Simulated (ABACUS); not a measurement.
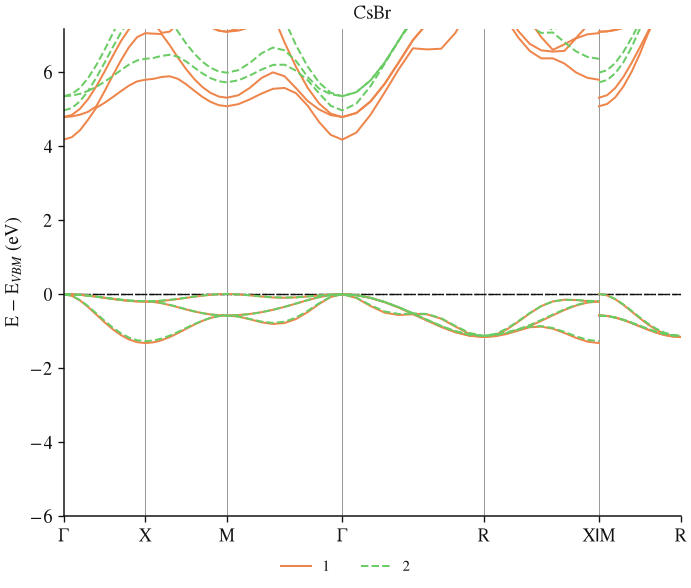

Band structures of CsCl-type CsBr, space group Pm-3m (No. 221), 2 atoms in the cell (cubic a = 4.326 Å), by two methods on the same cell. Each is counted from its own valence-band top.

Question: Which curve is which? The methods: PBEsol, rSCAN.

Answer: 1 is PBEsol; 2 is rSCAN. PBEsol gives a gap of 4.17 eV along the path and rSCAN gives a gap of 4.96 eV along the path.

Settings. PBEsol: SG15 ONCV 1.2 PBE, no spin polarisation, no spin-orbit coupling, 816 eV cutoff, Fermi-Dirac smearing of 0.05 eV (ABACUS). rSCAN: SG15 ONCV 1.2 PBE, no spin polarisation, no spin-orbit coupling, 939 eV cutoff, Fermi-Dirac smearing of 0.05 eV (ABACUS 3.10.1).

The density is read from an earlier self-consistent run, whose mesh may be coarse. The potentials were made for another functional. Spin-orbit coupling is left out, which matters for Cs and Br. LDA, GGA and most meta-GGA functionals understate gaps.

Cost: of two timed runs behind this (inputs of 2 atoms), the shorter needed 10 s of wall time and the longer 53 s, on 4 MPI ranks of AMD EPYC 7R43 (Zen 3) or Intel Xeon Platinum 8488C (Sapphire Rapids). Launch command: `OMP_NUM_THREADS=1 mpirun -np 4 abacus > log`. The hosts were shared, so the times are rough.
